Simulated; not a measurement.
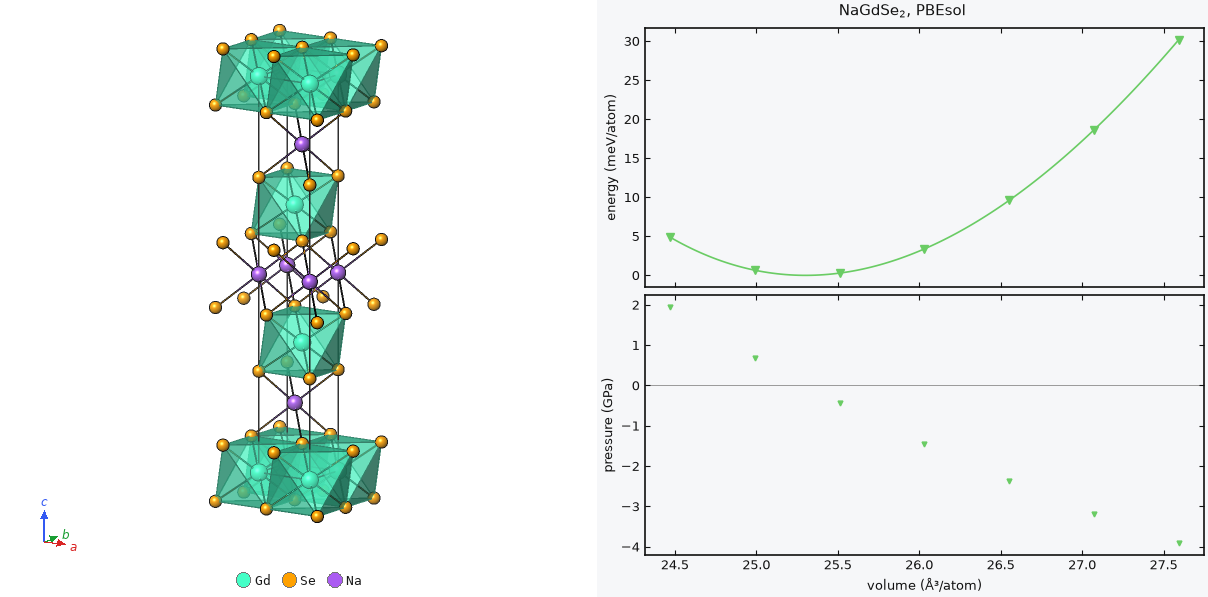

Figure. Energy and pressure against volume for NaGdSe₂, space group R-3m (No. 166). The conventional cell is drawn beside the plot.

A third-order Birch–Murnaghan fit gives V0 = 25.30 Å³/atom, B0 = 54.2 GPa and B′ = 4.2. The energy is 4.90 meV/atom at volume 24.47 Å³/atom and 30.19 meV/atom at 27.59 Å³/atom; the lowest computed point is at volume 25.51 Å³/atom (0.29 meV/atom), in a single well. The pressure falls from 1.94 GPa at volume 24.47 Å³/atom to −3.91 GPa at 27.59 Å³/atom, and changes sign near 25.31 Å³/atom.

Calculation: plane-wave DFT, collinear spins; energies at scaled volumes of the given cell, shape and fractions fixed, counted from the fit's minimum, third-order Birch-Murnaghan fit. Level: PBEsol, collinear spin.

- k mesh: 8×8×8
- occupations: Fermi–Dirac
- smearing width: 0.05 eV
- potentials: built-in PAW
- wave cutoff: 420 eV
- density cutoff: 1680 eV

Cell as given: a = 7.320 Å, b = 7.320 Å, c = 7.320 Å, α = 33.11°, β = 33.11°, γ = 33.11°; 4 atoms.

Limits of the calculation: the atomic fractions, and in a volume scan the shape, are frozen while scaling, which makes layered, chain and framework solids too stiff.

Timing: a run of the PBEsol equation of state behind this (4 atoms in its input) took 3.4 min of wall time on one thread of Intel Xeon at 2.3 GHz. The host was shared, so the time is rough. The program was a development build.
